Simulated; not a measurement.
System: HgPt, space group P4/mmm (No. 123).

Input of the run:
```
crystal:
  lattice:
    - [3.0245102869, 0.0, 0.0]
    - [0.0, 3.0245102869, 0.0]
    - [0.0, 0.0, 3.9489138955]
  atoms:
    - { symbol: Hg, position: [0.0, 0.0, 0.0] }
    - { symbol: Pt, position: [0.5, 0.5, 0.5] }
basis:
  ecutwfc: 420
  ecutrho_ratio: 4
kpoints:
  mp_grid: { grid: [12, 12, 8] }
hamiltonian:
  xc: pbe
scf:
  occupations: { method: methfessel_paxton, width: 0.2 }
output: {}
phonons:
  supercell: [2, 2, 2]
  qpath:
    path:
      - [[0.0, 0.0, 0.0], [0.0, 0.5, 0.0], [0.5, 0.5, 0.0], [0.0, 0.0, 0.0], [0.0, 0.0, 0.5], [0.0, 0.5, 0.5], [0.5, 0.5, 0.5], [0.0, 0.0, 0.5]]
      - [[0.0, 0.5, 0.0], [0.0, 0.5, 0.5]]
      - [[0.5, 0.5, 0.0], [0.5, 0.5, 0.5]]
    npoints: 6
  electrical_resistivity: { mesh: [24, 24, 16], temperatures: [50, 100, 200, 300, 500] }
  superconductivity: { mesh: [24, 24, 16], eliashberg_equations: false }
```

Command:
```bash
dft run input.yaml --threads 8 --pin off --max-ram 15360MiB --backend cpu --events-out ev --progress --plain --runs-dir out
```

How it was computed, with an electronic-structure code: plane-wave density functional theory, PAW datasets, Methfessel-Paxton smearing 0.2 eV: resistivity and Hall coefficient from the Boltzmann equation with scattering by harmonic phonons alone, displaced supercell. Level: PBE, no spin polarisation.

PAW set soft_2; wave cutoff 420 eV; k mesh 12×12×8; supercell (2, 2, 2); fine mesh 24×24×16.

Predict the resistivity xx and resistivity zz against temperature. The temperature takes the values 50, 100, 200, 300, 500 K.

The resistivity xx rises from 0.9 μΩ·cm at temperature 50 K to 11.8 μΩ·cm at 500 K. The resistivity zz rises from 0.446 μΩ·cm at temperature 50 K to 5.910 μΩ·cm at 500 K. The transport lambda xx is 0.241. The transport lambda zz is 0.231.

```tsv
temperature (K)	resistivity xx (μΩ·cm)	resistivity zz (μΩ·cm)
50	0.9	0.446
100	2.2	1.114
200	4.6	2.329
300	7.0	3.520
500	11.8	5.910
```

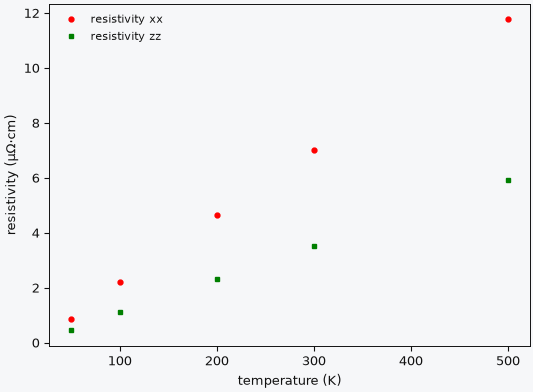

Keep in mind: no spin-orbit coupling, which matters for these elements; not converged in the fine mesh; small supercell, couplings not converged in it.

Timing: a run of the PBE phonon calculation behind this took 92 s of wall time on 8 threads of Arm Neoverse V2, with a peak memory of 3.8 GiB. The host was shared, and the program was a development build.
